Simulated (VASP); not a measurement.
Geometry relaxation of SnS2 (part 1 of 3)

- system: SnS2 (3 atoms in the cell)
- method: Kohn-Sham DFT of a periodic cell, PBE with D3(BJ), VASP PAW PBE potentials, recommended, no spin polarisation (VASP 6.6.1)

The structure derives from an entry of the Crystallography Open Database.

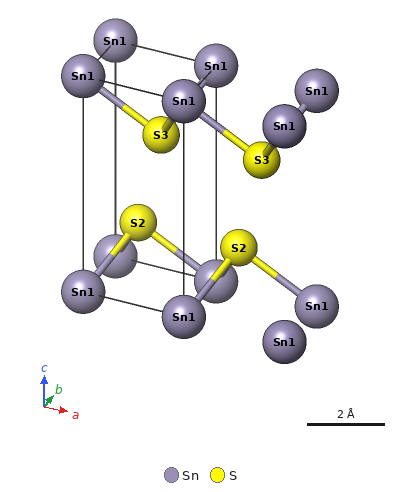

Figure 1. The structure as given in the input (ball-and-stick view of the cell of the calculation, repeated 2 × 1 × 1, seen slightly off an axis; atoms are numbered from 1 in the order of the input). Near neighbours in the crystal (not all of them lie inside the picture): Sn has 6 S at 2.56 Å; S has 3 Sn at 2.56 Å.

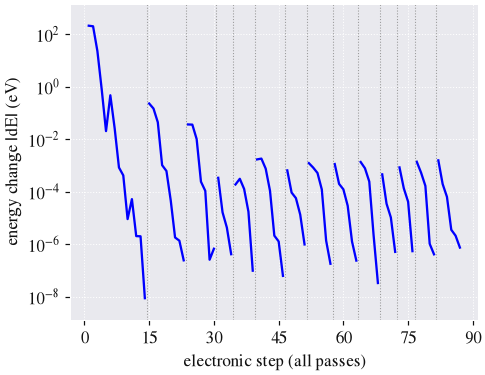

Figure 2. Convergence of the self-consistent field: energy change |dE| against the electronic step. Each stretch between dotted lines is the SCF of one geometry step of a relaxation. The 14 ionic steps take 4 to 14 electronic steps each. The density is held fixed in the first few steps, and dE rises again when its update begins.

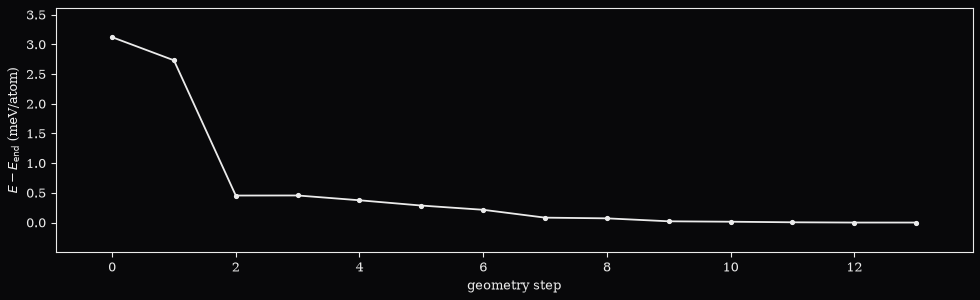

Figure 3. Progress of the relaxation, step by step (steps are counted from 0).

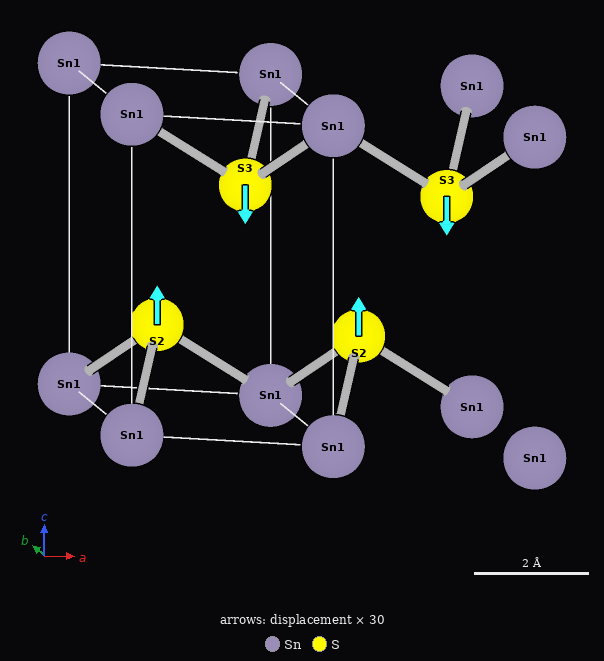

Figure 4. The starting structure with the displacements (without the part carried along by the change of the cell) as teal arrows, magnified 30 times (ball-and-stick view of the cell of the calculation, repeated 2 × 1 × 1, seen slightly off an axis). The largest moves relative to the cell, 0.025 Å, are those of S2 and S3. Sn stays in place. The volume changes by +0.6 %, with a = b 3.639 → 3.667 Å (+0.8 %), c 5.868 → 5.813 Å (−0.9 %). Distances before and after: Sn1–S2 2.562 → 2.582 Å. The space group stays P-3m1 (No. 164). The energy falls by 3.1 meV per atom in 13 geometry steps. The largest force component goes from 0.25 to 0.0018 eV/Å. (Atoms are counted from 1 in the order of the input.)

The input and output of the run follow.

### INCAR
```
ALGO = Normal
EDIFF = 1E-6
EDIFFG = -0.01
ENCUT = 600
GGA = PE
IBRION = 2
ISIF = 3
ISMEAR = 0
IVDW = 12
KPAR = 2
LASPH = True
LCHARG = False
LREAL = False
LWAVE = False
NELM = 80
NSW = 90
PREC = Accurate
SIGMA = 0.03
```

### KPOINTS
```
k-points
0
Gamma
  9 9 5
```

### POSCAR
```
SnS2
1.0
    3.6390000000      0.0000000000      0.0000000000
   -1.8195000000      3.1514664444      0.0000000000
    0.0000000000      0.0000000000      5.8680000000
Sn S
1 2
Direct
    0.0000000000      0.0000000000      0.0000000000
    0.3333333333      0.6666666667      0.2500000000
    0.6666666667      0.3333333333      0.7500000000
```

Run as:
```bash
cat potpaw_PBE.64/Sn_d/POTCAR potpaw_PBE.64/S/POTCAR > POTCAR
mpirun -np 2 vasp_std > vasp.out
```

### OSZICAR
```
N       E                     dE             d eps       ncg     rms          rms(c)
DAV:   1     0.214627826604E+03    0.21463E+03   -0.13795E+04  1712   0.202E+03
DAV:   2     0.105251777357E+02   -0.20410E+03   -0.20017E+03  1884   0.445E+02
DAV:   3    -0.128167866896E+02   -0.23342E+02   -0.22777E+02  2096   0.131E+02
DAV:   4    -0.136261634607E+02   -0.80938E+00   -0.80808E+00  2202   0.253E+01
DAV:   5    -0.136468438643E+02   -0.20680E-01   -0.20677E-01  2687   0.399E+00    0.892E+00
DAV:   6    -0.131665022996E+02    0.48034E+00   -0.11737E+00  2535   0.126E+01    0.645E+00
DAV:   7    -0.131397725846E+02    0.26730E-01   -0.31298E-01  2316   0.399E+00    0.201E+00
DAV:   8    -0.131389260917E+02    0.84649E-03   -0.29331E-02  2239   0.189E+00    0.672E-01
DAV:   9    -0.131393509085E+02   -0.42482E-03   -0.25456E-03  2191   0.421E-01    0.150E-01
DAV:  10    -0.131393417264E+02    0.91821E-05   -0.32362E-04  2431   0.166E-01    0.813E-02
DAV:  11    -0.131393946144E+02   -0.52888E-04   -0.77024E-05  2061   0.588E-02    0.160E-02
DAV:  12    -0.131393966763E+02   -0.20619E-05   -0.34509E-06  2275   0.149E-02    0.151E-02
DAV:  13    -0.131393987065E+02   -0.20302E-05   -0.41102E-06  1933   0.166E-02    0.300E-03
DAV:  14    -0.131393986976E+02    0.88758E-08   -0.12347E-07  1346   0.298E-03
   1 F= -.14129231E+02 E0= -.14129231E+02  d E =-.141292E+02
       N       E                     dE             d eps       ncg     rms          rms(c)
DAV:   1    -0.133722694006E+02   -0.23287E+00   -0.53117E+00  2232   0.392E+01    0.281E+00
DAV:   2    -0.132223888024E+02    0.14988E+00   -0.30805E-01  2184   0.934E+00    0.124E+00
DAV:   3    -0.131774290323E+02    0.44960E-01   -0.13055E-01  2169   0.582E+00    0.282E-01
DAV:   4    -0.131763882703E+02    0.10408E-02   -0.63654E-03  1909   0.780E-01    0.141E-01
DAV:   5    -0.131757641938E+02    0.62408E-03   -0.60055E-04  2707   0.300E-01    0.544E-02
DAV:   6    -0.131757175326E+02    0.46661E-04   -0.85019E-05  2113   0.132E-01    0.115E-02
DAV:   7    -0.131757157029E+02    0.18297E-05   -0.98456E-06  2304   0.495E-02    0.522E-03
DAV:   8    -0.131757170814E+02   -0.13785E-05   -0.11164E-06  1200   0.971E-03    0.188E-03
DAV:   9    -0.131757173273E+02   -0.24594E-06   -0.19188E-07  1053   0.605E-03
   2 F= -.14130401E+02 E0= -.14130401E+02  d E =-.117031E-02
       N       E                     dE             d eps       ncg     rms          rms(c)
DAV:   1    -0.132128168607E+02   -0.37100E-01   -0.12169E+00  2208   0.175E+01    0.142E+00
DAV:   2    -0.131763046619E+02    0.36512E-01   -0.74805E-02  2198   0.476E+00    0.602E-01
DAV:   3    -0.131660119941E+02    0.10293E-01   -0.29011E-02  2158   0.281E+00    0.150E-01
DAV:   4    -0.131657676620E+02    0.24433E-03   -0.14598E-03  2175   0.374E-01    0.801E-02
DAV:   5    -0.131656584872E+02    0.10917E-03   -0.14596E-04  2704   0.152E-01    0.297E-02
DAV:   6    -0.131656582269E+02    0.26026E-06   -0.17382E-05  2132   0.540E-02    0.574E-03
DAV:   7    -0.131656589075E+02   -0.68060E-06   -0.16330E-06  1397   0.202E-02
   3 F= -.14137233E+02 E0= -.14137233E+02  d E =-.800255E-02
       N       E                     dE             d eps       ncg     rms          rms(c)
DAV:   1    -0.131653145378E+02    0.34369E-03   -0.54310E-04  2253   0.382E-01    0.288E-02
DAV:   2    -0.131652979094E+02    0.16628E-04   -0.32141E-05  2203   0.978E-02    0.124E-02
DAV:   3    -0.131652935376E+02    0.43718E-05   -0.13188E-05  2171   0.594E-02    0.311E-03
DAV:   4    -0.131652939591E+02   -0.42154E-06   -0.56137E-07   918   0.794E-03
   4 F= -.14137230E+02 E0= -.14137230E+02  d E =-.799876E-02
       N       E                     dE             d eps       ncg     rms          rms(c)
DAV:   1    -0.131654847435E+02   -0.19121E-03   -0.22785E-02  1726   0.118E+00    0.135E-01
DAV:   2    -0.131651697388E+02    0.31500E-03   -0.15873E-03  2048   0.545E-01    0.736E-02
DAV:   3    -0.131650405733E+02    0.12917E-03   -0.25815E-04  2214   0.185E-01    0.383E-02
DAV:   4    -0.131650229902E+02    0.17583E-04   -0.55146E-05  2442   0.844E-02    0.130E-02
DAV:   5    -0.131650228911E+02    0.99141E-07   -0.84627E-06  2344   0.257E-02
   5 F= -.14137473E+02 E0= -.14137473E+02  d E =-.243100E-03
       N       E                     dE             d eps       ncg     rms          rms(c)
DAV:   1    -0.131667503629E+02   -0.17274E-02   -0.13516E-01  1727   0.286E+00    0.330E-01
DAV:   2    -0.131648976987E+02    0.18527E-02   -0.94128E-03  2046   0.126E+00    0.180E-01
DAV:   3    -0.131641297786E+02    0.76792E-03   -0.15085E-03  2182   0.444E-01    0.936E-02
DAV:   4    -0.131640207829E+02    0.10900E-03   -0.31917E-04  2496   0.206E-01    0.321E-02
DAV:   5    -0.131640186353E+02    0.21476E-05   -0.47145E-05  2521   0.617E-02    0.166E-02
DAV:   6    -0.131640199301E+02   -0.12948E-05   -0.79850E-06  2103   0.229E-02    0.256E-03
DAV:   7    -0.131640199930E+02   -0.62884E-07   -0.95157E-07  1055   0.780E-03
   6 F= -.14137739E+02 E0= -.14137739E+02  d E =-.509550E-03
       N       E                     dE             d eps       ncg     rms          rms(c)
DAV:   1    -0.131633603765E+02    0.65955E-03   -0.25213E-02  1744   0.135E+00    0.107E-01
DAV:   2    -0.131632663182E+02    0.94058E-04   -0.15042E-03  1791   0.409E-01    0.548E-02
DAV:   3    -0.131632085313E+02    0.57787E-04   -0.10064E-04  2125   0.145E-01    0.283E-02
DAV:   4    -0.131631949733E+02    0.13558E-04   -0.44253E-05  2526   0.861E-02    0.104E-02
DAV:   5    -0.131631959653E+02   -0.99196E-06   -0.64241E-06  1895   0.217E-02
   7 F= -.14137953E+02 E0= -.14137953E+02  d E =-.214121E-03
       N       E                     dE             d eps       ncg     rms          rms(c)
DAV:   1    -0.131619490679E+02    0.12459E-02   -0.22737E-01  1743   0.403E+00    0.321E-01
DAV:   2    -0.131611063616E+02    0.84271E-03   -0.13566E-02  1797   0.121E+00    0.163E-01
DAV:   3    -0.131605809086E+02    0.52545E-03   -0.92222E-04  2137   0.439E-01    0.828E-02
DAV:   4    -0.131604571810E+02    0.12373E-03   -0.38560E-04  2560   0.252E-01    0.323E-02
DAV:   5    -0.131604585800E+02   -0.13991E-05   -0.53879E-05  2139   0.632E-02    0.149E-02
DAV:   6    -0.131604587622E+02   -0.18223E-06   -0.33758E-06  2028   0.205E-02
   8 F= -.14138350E+02 E0= -.14138350E+02  d E =-.611138E-03
       N       E                     dE             d eps       ncg     rms          rms(c)
DAV:   1    -0.131593092427E+02    0.11493E-02   -0.54175E-02  1743   0.198E+00    0.158E-01
DAV:   2    -0.131591076826E+02    0.20156E-03   -0.32312E-03  1802   0.597E-01    0.801E-02
DAV:   3    -0.131589828994E+02    0.12478E-03   -0.21737E-04  2150   0.213E-01    0.409E-02
DAV:   4    -0.131589533552E+02    0.29544E-04   -0.93779E-05  2537   0.125E-01    0.154E-02
DAV:   5    -0.131589546390E+02   -0.12838E-05   -0.13615E-05  2079   0.316E-02    0.719E-03
DAV:   6    -0.131589548795E+02   -0.24057E-06   -0.68353E-07  1042   0.999E-03
   9 F= -.14138385E+02 E0= -.14138385E+02  d E =-.646096E-03
       N       E                     dE             d eps       ncg     rms          rms(c)
DAV:   1    -0.131575771904E+02    0.13774E-02   -0.35973E-02  2125   0.267E+00    0.184E-01
DAV:   2    -0.131567834949E+02    0.79370E-03   -0.21524E-03  2171   0.737E-01    0.958E-02
DAV:   3    -0.131565363022E+02    0.24719E-03   -0.66967E-04  2147   0.409E-01    0.268E-02
DAV:   4    -0.131565340741E+02    0.22281E-05   -0.45439E-05  2439   0.606E-02    0.161E-02
DAV:   5    -0.131565341077E+02   -0.33630E-07   -0.28456E-06  1768   0.228E-02
  10 F= -.14138535E+02 E0= -.14138535E+02  d E =-.149642E-03
       N       E                     dE             d eps       ncg     rms          rms(c)
DAV:   1    -0.131560694334E+02    0.46464E-03   -0.15622E-03  2128   0.559E-01    0.379E-02
DAV:   2    -0.131560339398E+02    0.35494E-04   -0.91073E-05  2185   0.151E-01    0.203E-02
DAV:   3    -0.131560233399E+02    0.10600E-04   -0.29191E-05  2163   0.848E-02    0.575E-03
DAV:   4    -0.131560238566E+02   -0.51671E-06   -0.16196E-06   943   0.126E-02
  11 F= -.14138556E+02 E0= -.14138556E+02  d E =-.170531E-03
       N       E                     dE             d eps       ncg     rms          rms(c)
DAV:   1    -0.131551676472E+02    0.85569E-03   -0.61172E-03  2127   0.110E+00    0.757E-02
DAV:   2    -0.131550310867E+02    0.13656E-03   -0.36503E-04  2174   0.304E-01    0.393E-02
DAV:   3    -0.131549890922E+02    0.41994E-04   -0.11401E-04  2156   0.169E-01    0.110E-02
DAV:   4    -0.131549896427E+02   -0.55047E-06   -0.78572E-06  2169   0.252E-02
  12 F= -.14138585E+02 E0= -.14138585E+02  d E =-.199449E-03
       N       E                     dE             d eps       ncg     rms          rms(c)
DAV:   1    -0.131535828505E+02    0.14062E-02   -0.24416E-02  2125   0.220E+00    0.152E-01
DAV:   2    -0.131530419394E+02    0.54091E-03   -0.14576E-03  2171   0.607E-01    0.791E-02
DAV:   3    -0.131528728331E+02    0.16911E-03   -0.45430E-04  2147   0.338E-01    0.224E-02
DAV:   4    -0.131528717854E+02    0.10477E-05   -0.31170E-05  2449   0.502E-02    0.135E-02
DAV:   5    -0.131528722024E+02   -0.41694E-06   -0.18258E-06  1418   0.190E-02
  13 F= -.14138598E+02 E0= -.14138598E+02  d E =-.212967E-03
       N       E                     dE             d eps       ncg     rms          rms(c)
DAV:   1    -0.131544588963E+02   -0.15871E-02   -0.92958E-03  2125   0.136E+00    0.938E-02
DAV:   2    -0.131542595416E+02    0.19935E-03   -0.56024E-04  2169   0.377E-01    0.487E-02
DAV:   3    -0.131541949933E+02    0.64548E-04   -0.17179E-04  2143   0.208E-01    0.135E-02
DAV:   4    -0.131541913988E+02    0.35945E-05   -0.11763E-05  2400   0.309E-02    0.799E-03
DAV:   5    -0.131541892615E+02    0.21373E-05   -0.58989E-07   941   0.116E-02    0.246E-03
DAV:   6    -0.131541885080E+02    0.75354E-06   -0.40163E-07   869   0.798E-03
  14 F= -.14138598E+02 E0= -.14138598E+02  d E =-.212704E-03
```

### Parts of OUTCAR
```
EDIFF = 1E-6
   EDIFFG = -0.01
   ENCUT = 600
   GGA = PE
   IBRION = 2
   ISIF = 3
   ISMEAR = 0
   IVDW = 12
   LASPH = True
   LREAL = False
   NELM = 80
   NSW = 90
   PREC = Accurate
 IVDW          = 12
 VDW_S6        =  1.00000000  s6, scaling of the dipole-dipole dispersion
 VDW_S8        =  0.78750002  s8, scaling of the dipole-quadrupole dispersion
 VDW_A1        =  0.42890000  a1, scaling of the critical radii
 VDW_A2        =  4.44070005  a2, offset of the critical radii
 VDW_RADIUS    = 50.20216178  two-body interaction cutoff (in Angstroms)
 VDW_CNRADIUS  = 21.16708996  CN, coordination number cutoff (in Angstroms)

 ion  position               nearest neighbor table
   1  0.000  0.000  0.000-   2 2.56   3 2.56   3 2.56   2 2.56   3 2.56   2 2.56
   2  0.333  0.667  0.250-   1 2.56   1 2.56   1 2.56
   3  0.667  0.333  0.750-   1 2.56   1 2.56   1 2.56

  LATTYP: Found a hexagonal cell.
 ALAT       =     3.6390000000
 C/A-ratio  =     1.6125309151

  Lattice vectors:

 A1 = (   3.6390000000,   0.0000000000,   0.0000000000)
 A2 = (  -1.8195000000,   3.1514664444,   0.0000000000)
 A3 = (   0.0000000000,   0.0000000000,   5.8680000000)

Analysis of symmetry for initial positions (statically):
=====================================================================
 Subroutine PRICEL returns:
 Original cell was already a primitive cell.

 Routine SETGRP: Setting up the symmetry group for a
 hexagonal supercell.

 Subroutine GETGRP returns: Found 12 space group operations
 (whereof 12 operations were pure point group operations)
 out of a pool of 24 trial point group operations.

The static configuration has the point symmetry D_3d.

Analysis of symmetry for dynamics (positions and initial velocities):
=====================================================================
 Subroutine PRICEL returns:
 Original cell was already a primitive cell.

 Routine SETGRP: Setting up the symmetry group for a
 hexagonal supercell.

 Subroutine GETGRP returns: Found 12 space group operations
 (whereof 12 operations were pure point group operations)
 out of a pool of 24 trial point group operations.

The dynamic configuration has the point symmetry D_3d.

 Subroutine INISYM returns: Found 12 space group operations
 (whereof 12 operations are pure point group operations),
 and found     1 'primitive' translations

----------------------------------------------------------------------------------------

                                     Primitive cell

  volume of cell :      67.2953
```

The PBE+D3(BJ) cell relaxation behind this (3 atoms in its input) needed 2.7 min of wall time on 2 MPI ranks of AMD EPYC 7R43 (Zen 3). The host was shared, so the time is rough.
